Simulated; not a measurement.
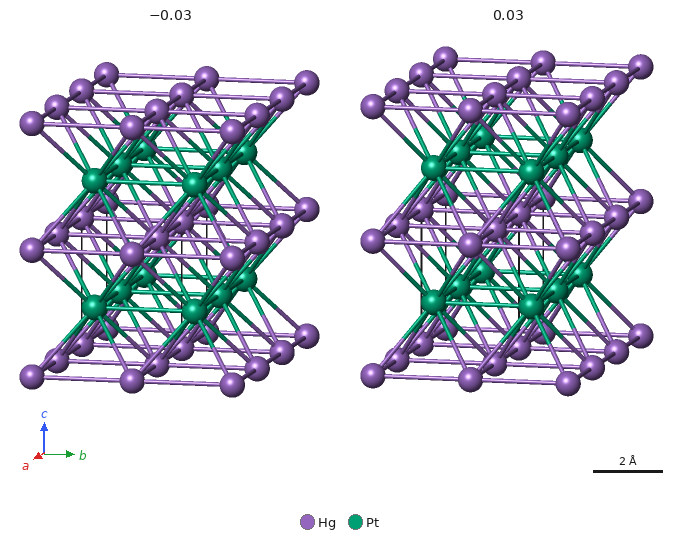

Solid HgPt (set up in P4/mmm), under uniaxial strain along c (a, b relaxed, atoms fixed by symmetry), with energies (extrapolated to zero smearing) counted from the relaxed crystal, which is the row at zero. The picture shows the first and the last member. The picture is a ball-and-stick view of the cell of the calculation, repeated 3 × 2 × 2 with one cell outlined, seen slightly off an axis.

Computed with an electronic-structure code: DFT PBEsol, scalar-relativistic, plane waves, PAW. Set-up: plane-wave cutoff 420 eV; k-point mesh 14 × 14 × 12; occupations gaussian; smearing width 0.1 eV; no spin polarisation; force threshold 0.008 eV/Å.

```json
{"strain": "−0.03", "energy (meV/atom)": "4.03", "a (Å)": "3.017", "c (Å)": "3.756"}
{"strain": "−0.02", "energy (meV/atom)": "1.73", "a (Å)": "3.003", "c (Å)": "3.794"}
{"strain": "−0.01", "energy (meV/atom)": "0.41", "a (Å)": "2.990", "c (Å)": "3.833"}
{"strain": "0.0", "energy (meV/atom)": "0.00", "a (Å)": "2.977", "c (Å)": "3.872"}
{"strain": "0.01", "energy (meV/atom)": "?", "a (Å)": "?", "c (Å)": "?"}
{"strain": "0.02", "energy (meV/atom)": "1.92", "a (Å)": "2.952", "c (Å)": "3.949"}
{"strain": "0.03", "energy (meV/atom)": "4.11", "a (Å)": "2.940", "c (Å)": "3.988"}
```

Q: One row is withheld. What does the calculation give there?

A: A parabola through three neighbouring rows (0.0, 0.02, 0.03) gives, with Lagrange weights, (0.3333)(0.00) + (1.0000)(1.92) + (−0.3333)(4.11) = 0.55 meV/atom. The calculation gives 0.48 meV/atom (a = 2.965 Å, c = 3.911 Å). The estimate is 0.07 meV/atom too high. From the first member to the last: Hg–Hg 3.017 → 2.940 Å, Pt–Pt 3.017 → 2.940 Å, Hg–Pt 2.842 → 2.881 Å.

The whole series:

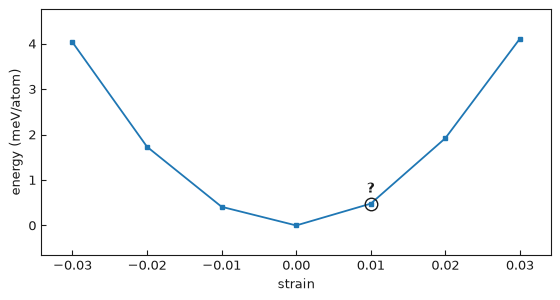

Wall-clock times with 2 atoms in the input, where recorded: PBEsol single point, 6.9 s; PBEsol cell relaxation (6 runs), 31 to 43 s each. They ran on one thread (processor not recorded). Each time covers all that its run computed. The program was a development build.
